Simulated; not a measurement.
**Ge: density, localisation and related maps**

```yaml
crystal:
  lattice:
    - [2.79430, 0.00000, 0.00000]
    - [0.00000, 5.20103, 0.00000]
    - [0.00000, 0.00000, 2.69823]
  atoms:
    - { symbol: Ge, position: [0.00000, 0.50000, 0.00000] }
    - { symbol: Ge, position: [0.50000, 0.00000, 0.00000] }
```

Space group Cmmm; a cell that goes back to a database of computed crystals (as listed there, or changed since), not necessarily the ambient phase; computed pressure about −3 GPa in this cell.

Theory: Kohn-Sham DFT of a periodic cell, r2SCAN, built-in PAW.

The density is the valence pseudo-density of a PAW calculation; it isn't the true density close to the nuclei.

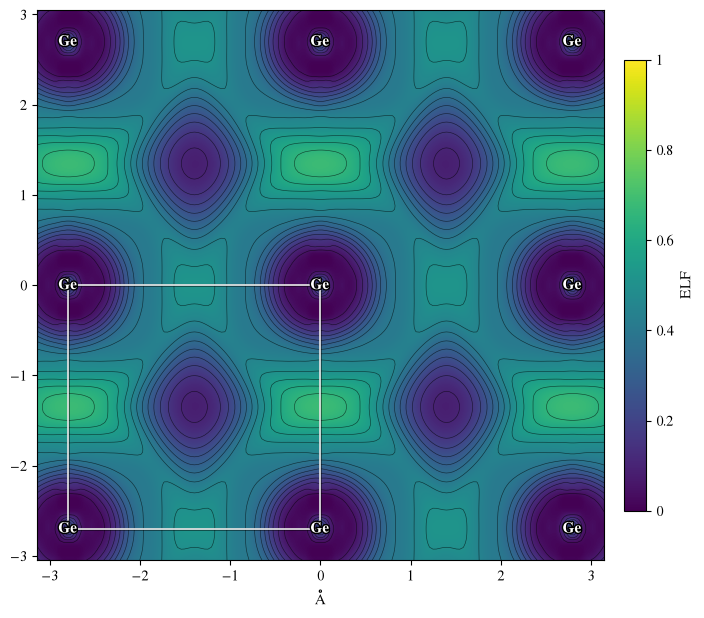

Figure 1. Electron localisation function on the (010) plane of the conventional cell.

### Describe what can be read from this map.

The plane passes through Ge nuclei.
Ge–Ge (2.70 Å): the ELF peaks at about 0.70 between the atoms.
Ge–Ge (2.79 Å): the ELF reaches about 0.50 near the midpoint.

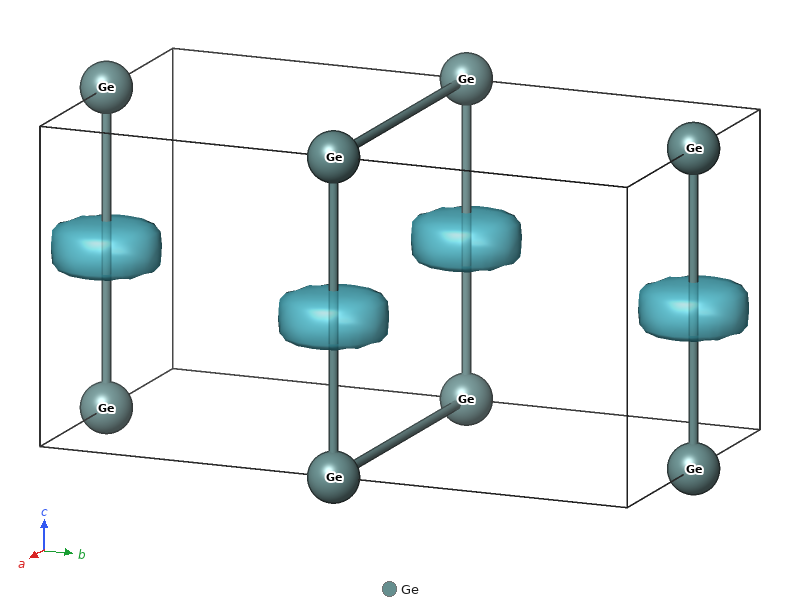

Figure 2. Isosurface of the ELF at 0.6 (cyan), seen slightly off an axis. Only the valence region is drawn (cores and ρ < 0.01 e/Å³ removed). Sticks mark near contacts.

### Where are the electrons localised?

At this value the surface marks out two regions between bonded Ge–Ge atoms, counted in one cell of 2 atoms. Regions shared between cells count once.

### Does the calculation give a band gap?

It is metallic or semimetallic at this level of theory: no gap opens.

Timing: the r2SCAN band structure behind this took 4.1 s on 2 threads of Arm Neoverse V2, with a peak memory of 0.39 GiB. The command was `dft run input.yaml --threads 2 --pin off --max-ram 5632MiB --backend cpu --events-out ev --progress --plain --runs-dir out`. The host was shared, so the time is rough. The program was a development build.
